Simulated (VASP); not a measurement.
# Run report: CO$_{2}$, optical-spectrum calculation (part 1 of 3)

- system: CO$_{2}$ (6 atoms in the cell)
- method: Kohn-Sham DFT of a periodic cell, revPBE with D3, VASP PAW PBE potentials, gw, no spin polarisation (VASP 6.6.1)

The structure derives from a Materials Project entry.

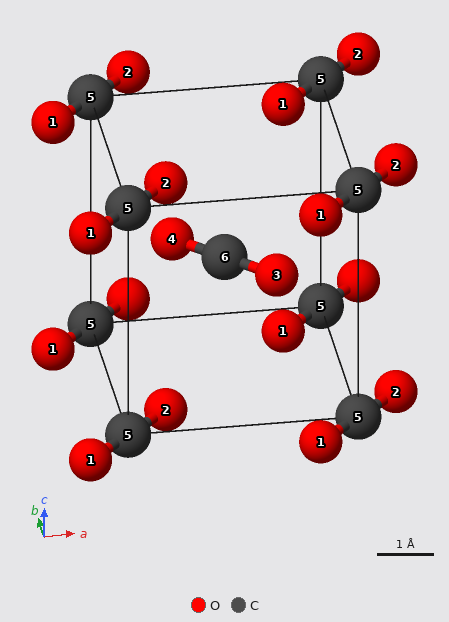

The input geometry (ball-and-stick view of the cell of the calculation, seen at an oblique angle; atoms are numbered from 1 in the order of the input).

## Summary

| quantity | value |
| --- | --- |
| outcome | converged |
| space group (tolerance 0.01 Å) | P4₂/mnm (136) |
| electrons treated | 32 |
| free energy | −45.4302 eV |
| dispersion energy | −0.7793 eV |
| Fermi energy of the self-consistent step | −2.560 eV |
| gap on the k-point mesh | 6.83 eV |
| pressure | 2.92 GPa |
| largest force (length of the vector) | 0.690 eV/Å |
| hardware | 1 thread of AMD EPYC (Zen 5), 64 GiB of memory available, shared host |
| wall time | 86 s |
| peak memory | 0.38 GiB |

## INCAR
```
  PREC = Accurate
  ENCUT = 600
  EDIFF = 1E-6
  ISMEAR = 0
  SIGMA = 0.1
  LREAL = False
  LASPH = True
  NELM = 80
  ALGO = Normal
  ISIF = 2
  LWAVE = False
  LCHARG = False
  GGA = RE
  IVDW = 11
  LOPTICS = True
  NBANDS = 48
  NEDOS = 1000
  CSHIFT = 0.05
```

## KPOINTS
```
regular mesh
0
Gamma
  6 6 6
```

## POSCAR
```
CO2
1.0
    4.2272127900      0.0000000000      0.0000000000
    0.0000000000      4.2272127900      0.0000000000
    0.0000000000      0.0000000000      4.6877715900
O C
4 2
Direct
    0.8048268600      0.8048268600      0.0000000000
    0.1951731400      0.1951731400      0.0000000000
    0.6951731400      0.3048268600      0.5000000000
    0.3048268600      0.6951731400      0.5000000000
    0.0000000000      0.0000000000      0.0000000000
    0.5000000000      0.5000000000      0.5000000000
```

Launched with:
```bash
cat potpaw_PBE.64/O_GW/POTCAR potpaw_PBE.64/C_GW/POTCAR > POTCAR
mpirun -np 1 vasp_std > vasp.out
```

## OSZICAR
```
N       E                     dE             d eps       ncg     rms          rms(c)
DAV:   1     0.330136685110E+03    0.33014E+03   -0.15900E+04  3840   0.714E+02
DAV:   2    -0.216766084033E+02   -0.35181E+03   -0.27870E+03  3984   0.294E+02
DAV:   3    -0.472466544217E+02   -0.25570E+02   -0.25214E+02  5192   0.804E+01
DAV:   4    -0.478071961696E+02   -0.56054E+00   -0.55964E+00  4896   0.138E+01
DAV:   5    -0.478244396910E+02   -0.17244E-01   -0.17241E-01  5072   0.238E+00    0.118E+01
DAV:   6    -0.449114881093E+02    0.29130E+01   -0.32290E+00  6184   0.185E+01    0.492E+00
DAV:   7    -0.447023789706E+02    0.20911E+00   -0.40364E-01  4824   0.453E+00    0.282E+00
DAV:   8    -0.446493155559E+02    0.53063E-01   -0.14123E-01  5160   0.189E+00    0.589E-01
DAV:   9    -0.446500858768E+02   -0.77032E-03   -0.10802E-02  4752   0.939E-01    0.230E-01
DAV:  10    -0.446506717889E+02   -0.58591E-03   -0.17185E-03  4776   0.414E-01    0.540E-02
DAV:  11    -0.446508886084E+02   -0.21682E-03   -0.25223E-04  4552   0.982E-02    0.124E-02
DAV:  12    -0.446508991737E+02   -0.10565E-04   -0.11795E-05  4968   0.240E-02    0.341E-03
DAV:  13    -0.446509009064E+02   -0.17327E-05   -0.19708E-06  4528   0.968E-03    0.228E-03
DAV:  14    -0.446509009878E+02   -0.81411E-07   -0.10045E-07  4152   0.364E-03
   1 F= -.45430238E+02 E0= -.45430238E+02  d E =-.500594E-11
 imaginary and real dielectric function
```

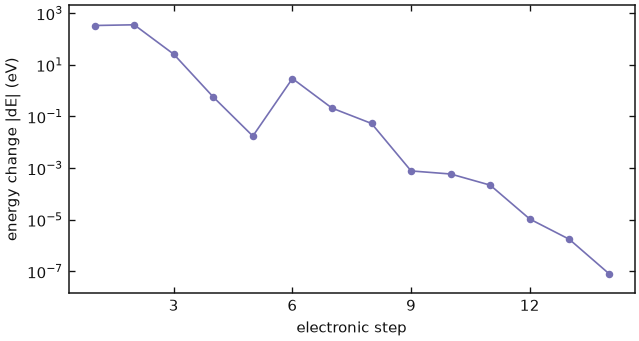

Convergence of the self-consistent field: energy change |dE| against the electronic step. It takes 14 electronic steps. The density is held fixed in the first few steps, and dE rises again when its update begins.

## Parts of OUTCAR
```
PREC = Accurate
   ENCUT = 600
   EDIFF = 1E-6
   ISMEAR = 0
   LREAL = False
   LASPH = True
   NELM = 80
   ISIF = 2
   GGA = RE
   IVDW = 11
 IVDW          = 11
 VDW_S6        =  1.00000000  s6, scaling of the dipole-dipole dispersion
 VDW_S8        =  1.00999999  s8, scaling of the dipole-quadrupole dispersion
 VDW_RADIUS    = 50.20216178  two-body interaction cutoff (in Angstroms)
 VDW_CNRADIUS  = 21.16708996  CN, coordination number cutoff (in Angstroms)

 ion  position               nearest neighbor table
   1  0.805  0.805  0.000-   5 1.17
   2  0.195  0.195  0.000-   5 1.17
   3  0.695  0.305  0.500-   6 1.17
   4  0.305  0.695  0.500-   6 1.17
   5  0.000  0.000  0.000-   1 1.17   2 1.17
   6  0.500  0.500  0.500-   3 1.17   4 1.17

  LATTYP: Found a simple tetragonal cell.
 ALAT       =     4.2272127900
 C/A-ratio  =     1.1089509383

  Lattice vectors:

 A1 = (   4.2272127900,   0.0000000000,   0.0000000000)
 A2 = (   0.0000000000,   4.2272127900,   0.0000000000)
 A3 = (   0.0000000000,   0.0000000000,   4.6877715900)

Analysis of symmetry for initial positions (statically):
=====================================================================
 Subroutine PRICEL returns:
 Original cell was already a primitive cell.

 Routine SETGRP: Setting up the symmetry group for a
 simple tetragonal supercell.

 Subroutine GETGRP returns: Found 16 space group operations
 (whereof  8 operations were pure point group operations)
 out of a pool of 16 trial point group operations.

The static configuration has the point symmetry D_2h.
 The point group associated with its full space group is D_4h.

Analysis of symmetry for dynamics (positions and initial velocities):
=====================================================================
 Subroutine PRICEL returns:
 Original cell was already a primitive cell.

 Routine SETGRP: Setting up the symmetry group for a
 simple tetragonal supercell.

 Subroutine GETGRP returns: Found 16 space group operations
 (whereof  8 operations were pure point group operations)
 out of a pool of 16 trial point group operations.

The dynamic configuration has the point symmetry D_2h.
 The point group associated with its full space group is D_4h.

 Subroutine INISYM returns: Found 16 space group operations
 (whereof  8 operations are pure point group operations),
 and found     1 'primitive' translations

----------------------------------------------------------------------------------------

                                     Primitive cell

  volume of cell :      83.7673

  direct lattice vectors                    reciprocal lattice vectors
     4.227212790  0.000000000  0.000000000     0.236562494  0.000000000  0.000000000
     0.000000000  4.227212790  0.000000000     0.000000000  0.236562494  0.000000000
     0.000000000  0.000000000  4.687771590     0.000000000  0.000000000  0.213320974

  length of vectors
     4.227212790  4.227212790  4.687771590     0.236562494  0.236562494  0.213320974

  position of ions in fractional coordinates (direct lattice)
     0.804826860  0.804826860  0.000000000
     0.195173140  0.195173140  0.000000000
     0.695173140  0.304826860  0.500000000
     0.304826860  0.695173140  0.500000000
     0.000000000  0.000000000  0.000000000
     0.500000000  0.500000000  0.500000000

  ion indices of the primitive-cell ions
   primitive index   ion index
                 1           1
                 2           2
                 3           3
                 4           4
                 5           5
                 6           6

----------------------------------------------------------------------------------------

 KPOINTS: regular mesh

Automatic generation of k-mesh.
 Grid dimensions read from file:
 generate k-points for:    6    6    6

 Generating k-lattice:

  Cartesian coordinates                     Fractional coordinates (reciprocal lattice)
     0.039427082  0.000000000  0.000000000     0.166666667  0.000000000  0.000000000
     0.000000000  0.039427082  0.000000000     0.000000000  0.166666667  0.000000000
     0.000000000  0.000000000  0.035553496     0.000000000  0.000000000  0.166666667

  Length of vectors
     0.039427082  0.039427082  0.035553496

  Shift w.r.t. Gamma in fractional coordinates (k-lattice)
     0.000000000  0.000000000  0.000000000

 Subroutine IBZKPT returns following result:
 ===========================================

 Found     40 irreducible k-points:

 Following reciprocal coordinates:
            Coordinates               Weight
  0.000000  0.000000  0.000000      1.000000
  0.166667  0.000000  0.000000      4.000000
  0.333333  0.000000  0.000000      4.000000
  0.500000  0.000000  0.000000      2.000000
  0.166667  0.166667  0.000000      4.000000
  0.333333  0.166667  0.000000      8.000000
  0.500000  0.166667  0.000000      4.000000
  0.333333  0.333333  0.000000      4.000000
  0.500000  0.333333  0.000000      4.000000
  0.500000  0.500000  0.000000      1.000000
  0.000000  0.000000  0.166667      2.000000
  0.166667  0.000000  0.166667      8.000000
  0.333333  0.000000  0.166667      8.000000
  0.500000  0.000000  0.166667      4.000000
  0.166667  0.166667  0.166667      8.000000
  0.333333  0.166667  0.166667     16.000000
  0.500000  0.166667  0.166667      8.000000
  0.333333  0.333333  0.166667      8.000000
  0.500000  0.333333  0.166667      8.000000
  0.500000  0.500000  0.166667      2.000000
  0.000000  0.000000  0.333333      2.000000
  0.166667  0.000000  0.333333      8.000000
  0.333333  0.000000  0.333333      8.000000
  0.500000  0.000000  0.333333      4.000000
 [... further k-points ...]
   k-points           NKPTS =     40   k-points in BZ     NKDIM =     40   number of bands    NBANDS=     48
   number of dos      NEDOS =   1000   number of ions     NIONS =      6
   total plane-waves  NPLWV =  51840
   dimension x,y,z NGX =    36 NGY =   36 NGZ =   40
   dimension x,y,z NGXF=    72 NGYF=   72 NGZF=   80
   ions per type =               4   2
   NGX,Y,Z   is equivalent  to a cutoff of  14.16, 14.16, 14.19 a.u.
   NGXF,Y,Z  is equivalent  to a cutoff of  28.32, 28.32, 28.37 a.u.
 SYSTEM =  unknown system
   PREC   = accura    normal or accurate (medium, high low for compatibility)
   ISTART =      0    job   : 0-new  1-cont  2-samecut
   ICHARG =      2    charge: 1-file 2-atom 10-const
   ISPIN  =      1    spin polarized calculation?
   LNONCOLLINEAR =      F non collinear calculations
   LSORBIT =      F    spin-orbit coupling
   LASPH  =      T    aspherical Exc in radial PAW
   ENCUT  =  600.0 eV  44.10 Ry    6.64 a.u.   8.44  8.44  9.36*2*pi/ulx,y,z
   NELM   =     80;   NELMIN=  2; NELMDL= -5     # of ELM steps
   EDIFF  = 0.1E-05   stopping-criterion for ELM
   LREAL  =      F    real-space projection
   EDIFFG = 0.1E-04   stopping-criterion for IOM
   NSW    =      0    number of steps for IOM
   IBRION =     -1    ionic relax: 0-MD 1-quasi-New 2-CG
   NFREE  =      0    steps in history (QN), initial steepest desc. (CG)
   ISIF   =      2    stress and relaxation
   ISYM   =      2    0-nonsym 1-usesym 2-fastsym
   POTIM  = 0.5000    time-step for ionic-motion
   TEBEG  =    0.0;   TEEND  =   0.0 temperature during run
   PSTRESS=    0.0 pullay stress
   NELECT =      32.0000    total number of electrons
   NUPDOWN=      -1.0000    fix difference up-down
   EMIN   =  10.00;   EMAX   =-10.00  energy-range for DOS
   EFERMI =   0.00;   METHOD = LEGACY
   ISMEAR =     0;   SIGMA  =   0.10  broadening in eV -4-tet -1-fermi 0-gaus
   EFERMI_NEDOS =   21; number of points for ismear=-14 and -15
   IALGO  =     38    algorithm
   IMIX   =      4    mixing-type and parameters
     AMIX     =   0.40;   BMIX     =  1.00
     AMIX_MAG =   1.60;   BMIX_MAG =  1.00
  volume/ion in A,a.u.               =      13.96        94.21
  Fermi-wavevector in a.u.,A,eV,Ry     =   1.187864  2.244737 19.198094  1.411020
  Thomas-Fermi vector in A             =   2.324006
   LORBIT       =      0    0 simple, 1 ext, 2 COOP (PROOUT), +10 PAW based schemes
   GGA     = RE    functional components
   LHFCALC =     F    Hartree Fock is set to
   AEXX    =    0.0000 exact exchange contribution
   IVDW    =    11    specifies the selected vdW correction
   LEPSILON=     F    determine dielectric tensor
   LRPA    =     F    only Hartree local field effects (RPA)
 non-spin polarized calculation
 Gauss-broadening in eV      SIGMA  =   0.10
  energy-cutoff  :      600.00
  volume of cell :       83.77
 maximum number of plane-waves:      2815
 NGX is ok and might be reduce to    36
   NGX = 17   NGY = 17   NGZ = 19

 number of electron      32.0000022 magnetization

 Free energy of the ion-electron system (eV)
  ---------------------------------------------------
  ext. energy  EPLUGINS =         0.00000000
  ---------------------------------------------------
  free energy    TOTEN  =       -44.65090099 eV

  energy without entropy =      -44.65090099  energy(sigma->0) =      -44.65090099

 E-fermi :  -2.5603     XC(G=0):  -7.7348     alpha+bet : -5.9729

 val. band max:       -3.0094094077   @ k =   0.5000   0.5000   0.5000
 cond. band min:       3.8210191037   @ k =   0.0000   0.0000   0.0000
 fundamental gap:      6.8304285114
 Fermi energy:        -2.5603025353

 k-point     1 :       0.0000    0.0000    0.0000
  band No.  band energies     occupation
      1     -23.9203      2.00000
      2     -23.6305      2.00000
      3     -22.6953      2.00000
      4     -22.6953      2.00000
      5      -8.6555      2.00000
      6      -8.2916      2.00000
      7      -7.8169      2.00000
      8      -7.2756      2.00000
      9      -7.2756      2.00000
     10      -6.5438      2.00000
     11      -6.5438      2.00000
     12      -6.4599      2.00000
     13      -4.3588      2.00000
     14      -3.5449      2.00000
     15      -3.4682      2.00000
     16      -3.4682      2.00000
     17       3.8210      0.00000
     18       4.5325      0.00000
     19       4.9982      0.00000
     20       4.9982      0.00000
     21       6.1089      0.00000
     22       7.9861      0.00000
     23      10.7096      0.00000
     24      12.7249      0.00000
     25      12.9617      0.00000
     26      14.0052      0.00000
     27      14.4914      0.00000
     28      14.7094      0.00000

 k-point     2 :       0.1667    0.0000    0.0000
  band No.  band energies     occupation
      1     -23.8938      2.00000
      2     -23.6402      2.00000
      3     -22.7049      2.00000
      4     -22.7023      2.00000
      5      -8.6081      2.00000
      6      -8.3279      2.00000
      7      -7.7328      2.00000
      8      -7.3745      2.00000
      9      -7.2349      2.00000
     10      -6.6864      2.00000
     11      -6.5925      2.00000
     12      -6.5565      2.00000
     13      -4.1777      2.00000
     14      -3.4844      2.00000
     15      -3.4737      2.00000
     16      -3.4688      2.00000
     17       4.1606      0.00000
     18       4.6269      0.00000
     19       5.0387      0.00000
     20       5.0390      0.00000
     21       5.9758      0.00000
     22       8.1738      0.00000
     23      10.2829      0.00000
     24      12.5994      0.00000
     25      12.9097      0.00000
     26      12.9900      0.00000
     27      13.9947      0.00000
     28      14.0081      0.00000

 k-point     3 :       0.3333    0.0000    0.0000
  band No.  band energies     occupation
      1     -23.8248      2.00000
      2     -23.6754      2.00000
      3     -22.7228      2.00000
      4     -22.7181      2.00000
      5      -8.4979      2.00000
      6      -8.3846      2.00000
      7      -7.5307      2.00000
      8      -7.4978      2.00000
      9      -7.2661      2.00000
     10      -6.8753      2.00000
     11      -6.8176      2.00000
     12      -6.6936      2.00000
     13      -3.8124      2.00000
     14      -3.4803      2.00000
     15      -3.4723      2.00000
     16      -3.4211      2.00000
     17       4.8841      0.00000
     18       5.0341      0.00000
     19       5.1314      0.00000
     20       5.2180      0.00000
     21       5.6446      0.00000
     22       7.9205      0.00000
     23       9.9938      0.00000
     24      12.2944      0.00000
     25      12.3292      0.00000
     26      12.6113      0.00000
     27      12.8600      0.00000
     28      13.3512      0.00000

 k-point     4 :       0.5000    0.0000    0.0000
  band No.  band energies     occupation
      1     -23.7416      2.00000
      2     -23.7416      2.00000
      3     -22.7289      2.00000
      4     -22.7289      2.00000
      5      -8.4201      2.00000
      6      -8.4201      2.00000
      7      -7.4900      2.00000
      8      -7.4900      2.00000
      9      -7.1645      2.00000
     10      -7.1645      2.00000
     11      -6.8102      2.00000
     12      -6.8102      2.00000
     13      -3.5199      2.00000
     14      -3.5199      2.00000
     15      -3.4784      2.00000
     16      -3.4784      2.00000
     17       5.1743      0.00000
     18       5.1743      0.00000
     19       5.2465      0.00000
     20       5.2465      0.00000
     21       6.5294      0.00000
     22       6.5294      0.00000
     23      11.0457      0.00000
     24      11.0457      0.00000
     25      12.1818      0.00000
     26      12.1818      0.00000
     27      12.9731      0.00000
     28      12.9731      0.00000

 k-point     5 :       0.1667    0.1667    0.0000
  band No.  band energies     occupation
      1     -23.8691      2.00000
      2     -23.6472      2.00000
      3     -22.7139      2.00000
      4     -22.7106      2.00000
      5      -8.5747      2.00000
      6      -8.3581      2.00000
      7      -7.6548      2.00000
      8      -7.4062      2.00000
      9      -7.2645      2.00000
     10      -6.7863      2.00000
     11      -6.6603      2.00000
     12      -6.6316      2.00000
     13      -4.0042      2.00000
     14      -3.5147      2.00000
     15      -3.4543      2.00000
     16      -3.4101      2.00000
     17       4.4714      0.00000
     18       4.7118      0.00000
     19       5.0017      0.00000
     20       5.1569      0.00000
     21       5.8658      0.00000
     22       8.3238      0.00000
     23      10.0519      0.00000
     24      12.2722      0.00000
     25      12.4284      0.00000
     26      12.8701      0.00000
     27      13.5804      0.00000
     28      13.7450      0.00000

 [... the levels of 18 k-points are left out ...]

 k-point    24 :       0.5000    0.0000    0.3333
  band No.  band energies     occupation
      1     -23.7355      2.00000
      2     -23.7355      2.00000
      3     -22.7337      2.00000
      4     -22.7337      2.00000
      5      -8.3626      2.00000
      6      -8.3626      2.00000
      7      -7.9257      2.00000
      8      -7.9257      2.00000
      9      -6.8826      2.00000
     10      -6.8826      2.00000
     11      -6.6567      2.00000
     12      -6.6567      2.00000
     13      -3.8059      2.00000
     14      -3.8059      2.00000
     15      -3.2921      2.00000
     16      -3.2921      2.00000
     17       5.0323      0.00000
     18       5.0323      0.00000
     19       5.4561      0.00000
     20       5.4561      0.00000
     21       6.8803      0.00000
     22       6.8803      0.00000
     23      10.6482      0.00000
     24      10.6482      0.00000
     25      12.6098      0.00000
     26      12.6098      0.00000
     27      13.4071      0.00000
     28      13.4071      0.00000

 [... further k-points ...]

 [bands above 28 left out]
```
